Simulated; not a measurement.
The input:

```
crystal:
  lattice:
    - [0.0, 3.2847601711, 3.2847601711]
    - [3.2847601711, 0.0, 3.2847601711]
    - [3.2847601711, 3.2847601711, 0.0]
  atoms:
    - { symbol: In, position: [0.25, 0.25, 0.25] }
    - { symbol: In, position: [0.75, 0.75, 0.75] }
    - { symbol: Au, position: [0.0, 0.0, 0.0] }
basis:
  ecutwfc: 500
kpoints:
  mp_grid: { grid: [12, 12, 12] }
  band_path:
    path:
      - [[0.0, 0.0, 0.0], [0.5, 0.0, 0.5], [0.625, 0.25, 0.625]]
      - [[0.375, 0.375, 0.75], [0.0, 0.0, 0.0], [0.5, 0.5, 0.5], [0.5, 0.25, 0.75], [0.5, 0.0, 0.5]]
    npoints: 14
hamiltonian:
  xc: r2scan
scf:
  occupations: { method: gaussian, width: 0.1 }
  n_extra_bands: 7
output:
  forces: true
  stress: true
  eigenvalues: true
  populations: true
  dos: { projected: true, de: 0.02, nscf_kmesh: { grid: [18, 18, 18] } }
  bader: true
  write_density: true
  write_potential: true
  elf: true
  volumetric_format: npy
```

Run as:
```bash
dft run input.yaml --threads 1 --pin off --max-ram 2560MiB --backend cpu --events-out ev --progress --plain --runs-dir out
```

What will the band structure and density of states look like? The path is Γ–X–U|K–Γ–L–W–X.

A metal: 4 bands cross the Fermi level along this path. Bands cross the Fermi level on every line of the path. At L the nearest levels lie 4.92 eV below and 0.80 eV above the Fermi level. The density of states at the Fermi level is about 0.98 per eV and cell (mean within 0.25 eV), or 0.33 per atom.

Spin-orbit coupling is left out, which matters for Au.

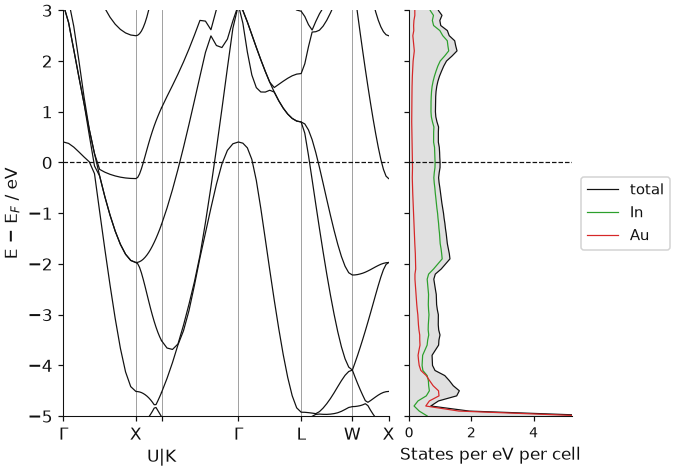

Band structure and density of states. Energies are counted from the Fermi level. The partial curves are projected on Löwdin-orthogonalised atomic shells.

Timing: a run of the r2SCAN single point behind this (3 atoms in its input) took 78 s of wall time on one thread of Arm Neoverse V1, with a peak memory of 0.68 GiB. The host was shared, so the time is rough. The program was a development build.
